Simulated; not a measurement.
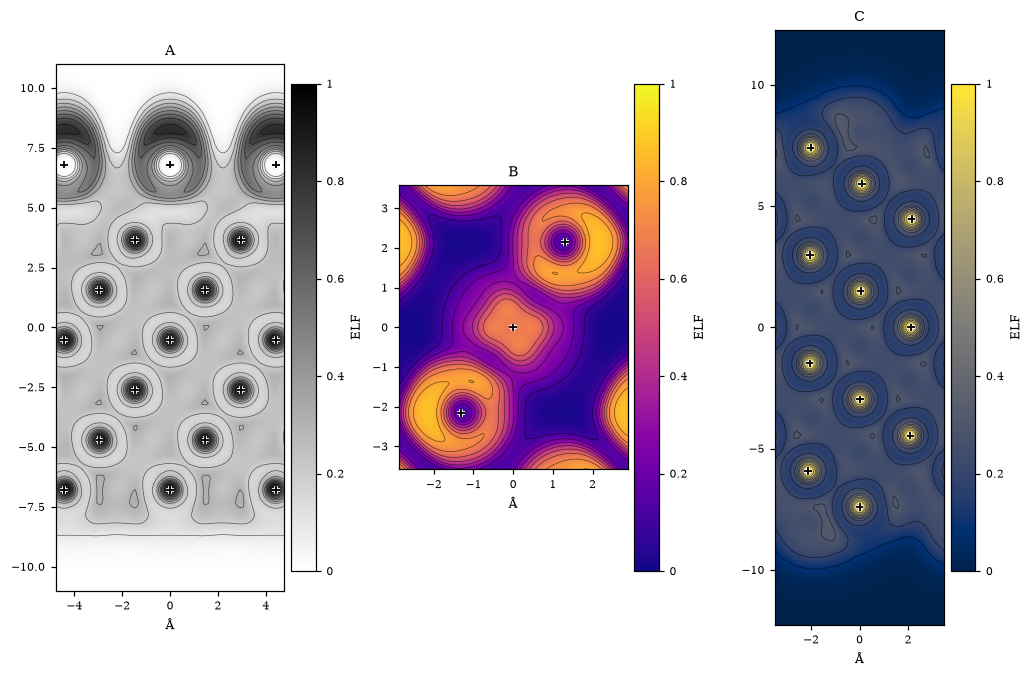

The electron localisation function of 3 systems, each on a plane through atoms (crosses mark nuclei in the plane).

Computed with DFT PBE, scalar-relativistic, plane waves, PAW.

System 1: Cu20Te (slab), the (010) plane of the calculation cell, a cut from vacuum to vacuum. Computed without spin polarisation.

System 2: PtSe2, the (110) plane of the conventional cell. Space group P-3m1; computed pressure about 4 GPa in this cell.

System 3: Cu (slab), the (100) plane of the calculation cell, a cut from vacuum to vacuum. Computed without spin polarisation.

### Which map belongs to which system?

Panel A is system 1, Cu20Te: the plane holds Cu and Te. Panel B is system 2, PtSe2: the plane holds Pt and Se. Pt–Se (2.52 Å): the ELF is about 0.50 at the midpoint. Panel C is system 3, Cu: the plane holds Cu. Cu–Cu (2.52 Å): the ELF is about 0.20 at the midpoint (no localised pair shows between them).

Cost: 3 timed runs behind this (PBE relaxation; inputs of 3 to 23 atoms) took 13 s to 5.6 min of wall time each, on 8 threads of Arm Neoverse N1 or Arm Neoverse V2. The hosts were shared with other jobs. The program was a development build.
